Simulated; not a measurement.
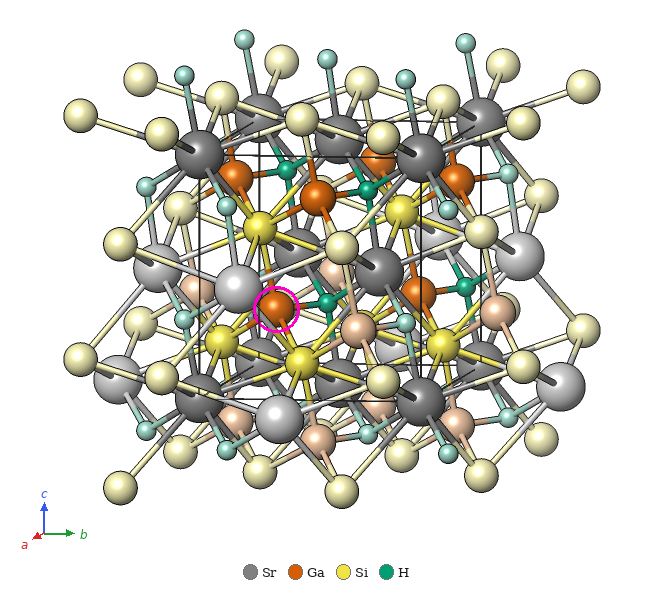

The crystal in a ball-and-stick representation, seen slightly off an axis. Thin lines show the unit cell, with boundary atoms drawn in all their periodic places. Every bond is drawn to its end, so some atoms lie outside the box, in fainter colours.

The composition is SrGaSiH.

**What is Si bonded to?**

Each Si has six Sr and three Ga.

**Identify the circled atom and its coordination.**

It is a gallium atom, bonded to three Si and one H in a distorted tetrahedral arrangement.

**What kind of network do the bonds form?**

With all bonds counted the structure is a three-dimensional framework. Leaving out the bonds to Sr, what remains is GaSiH layers parallel to (1-10).

The model was built from a structure as deposited in the Crystallography Open Database. The cell is a frame of a molecular-dynamics run on it. The program was used for an electronic-structure calculation on it.

At this level of theory the cell isn't at rest (force components up to 0.8 eV/Å), so its distances can differ from those at equilibrium, the more so the softer the solid.
